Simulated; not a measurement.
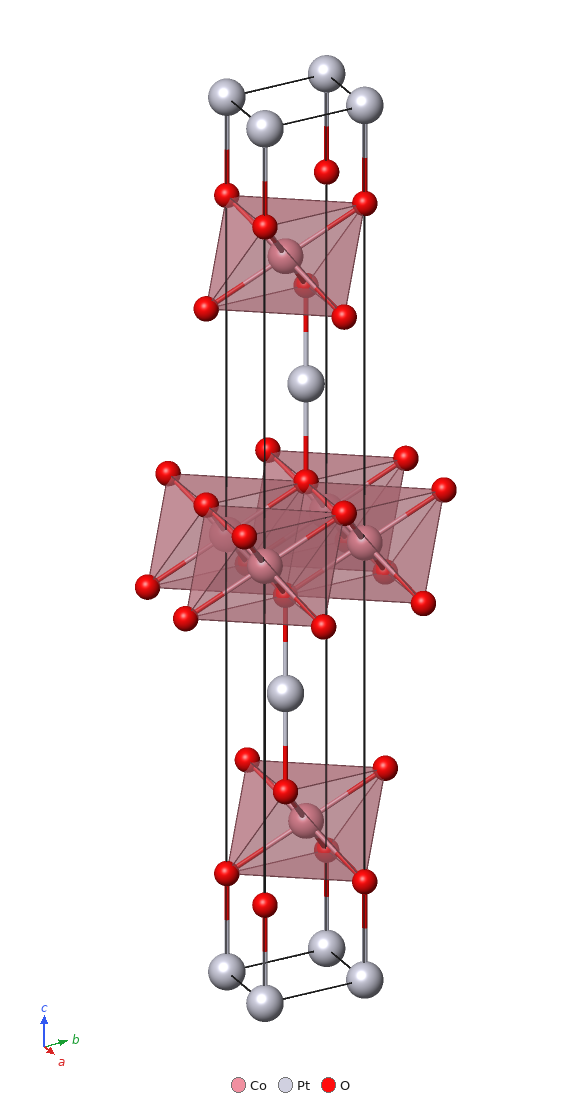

An orthographic polyhedral view of the structure, slightly off an axis. The conventional unit cell is drawn as a box. Some atoms of the next cells are drawn as well.

Lattice: a = 2.825 Å, b = 2.825 Å, c = 17.818 Å, α = 90.00°, β = 90.00°, γ = 120.00°.

Contacts drawn as bonds: Co–O up to 2.39 Å, O–Pt up to 2.52 Å (cut-off distances).

The composition is CoPtO$_{2}$.

### What are the crystal system and the lattice centring?

Rhombohedral (trigonal R) lattice; the crystal system is trigonal.

### Which of the 230 space groups is it?

R-3m (No. 166), with Co on 3b, Pt on 3a and O on 6c.

### What structure family is shown?

Delafossite (3R) type.

### What is the coordination of O?

Each O has three Co and one Pt in a distorted tetrahedral arrangement (about 1.9 Å to Co, 2.0 Å to Pt).

### What does the coordination shell of Pt look like?

Two O in a linear arrangement at about 2.0 Å. Some metal-metal contacts may not be counted.

### Does the bonding give isolated units, chains, sheets or a framework?

The bonds build a three-dimensional framework.

It goes back to a structure listed in the Materials Project. Earlier steps of the study, as a rule a relaxation of our own, may have changed the cell and positions, so they can lie some per cent off the listed ones. The program was used for an electronic-structure calculation on it.

At this level of theory the run's own cell isn't at rest (compressed, at 6 GPa), so its distances can differ from those at equilibrium, the more so the softer the solid.

Timing: a run of the PBE single point behind this (4 atoms in its input) took 15 s of wall time on one thread of Intel Xeon Platinum 8259CL (Skylake/Cascade Lake), with a peak memory of 0.41 GiB. The command was `dft run input.yaml --threads 1 --pin off --max-ram 2560MiB --backend cpu --events-out ev --progress --plain --runs-dir out`. The host was shared, so the time is rough. The program was a development build.
